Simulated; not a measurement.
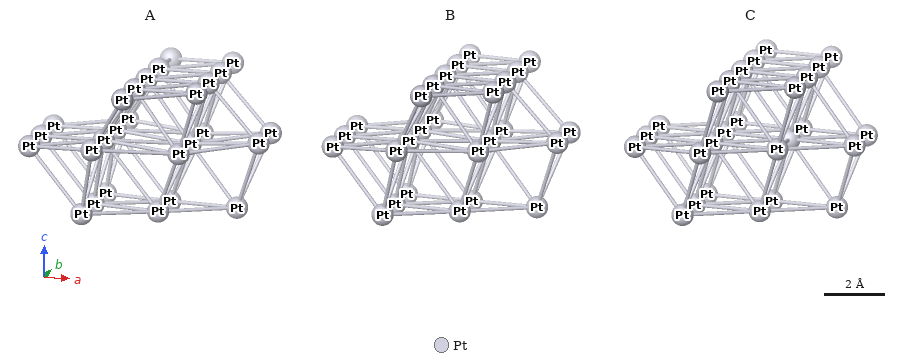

3 geometries from one constrained relaxation of a slab of composition Pt (cut from the Fm-3m phase), in shuffled order. The picture is a ball-and-stick view of the atoms within 5.8 Å of the atom that moves most (axes of the 1 × 3 repeat of the cell, outlined in the plane, without the vacuum (origin shifted)), seen from a free direction.

Case: stripe over 2 of 6 cells, two steps. 12 atoms are held fixed.

All numbers below come from DFT PBE, scalar-relativistic, plane waves, PAW. Set-up: plane-wave cutoff 420 eV; k-point mesh 2 × 12 × 1; occupations gaussian; smearing width 0.1 eV; no spin polarisation; dipole correction; atoms relaxed in a fixed cell; force threshold 0.02 eV/Å; at most 45 steps.

Q: Order the frames from highest to lowest energy.

A: C, B, A. They are steps 0, 1, 4, at +0.408 eV per cell of the calculation, +0.105 eV per cell of the calculation relative to the last. A Pt atom moves most: 0.32 Å at 30° to the normal (−c side). The lattice vectors keep their values. Among the contacts that change: Pt–Pt 2.807 → 3.112 Å, Pt–Pt 2.807 → 3.036 Å, Pt–Pt 2.807 → 2.642 Å, Pt–Pt 2.807 → 2.668 Å. Over 4 geometry steps the energy falls by 0.408 eV per cell of the calculation. The largest force component left free by the constraints goes from 0.68 to 0.017 eV/Å. Cost: 8.7 min on 4 threads of Intel(R) Xeon(R) Platinum 8375C CPU @ 2.90GHz (Ice Lake) (shared host), peak memory 5.2 GiB.
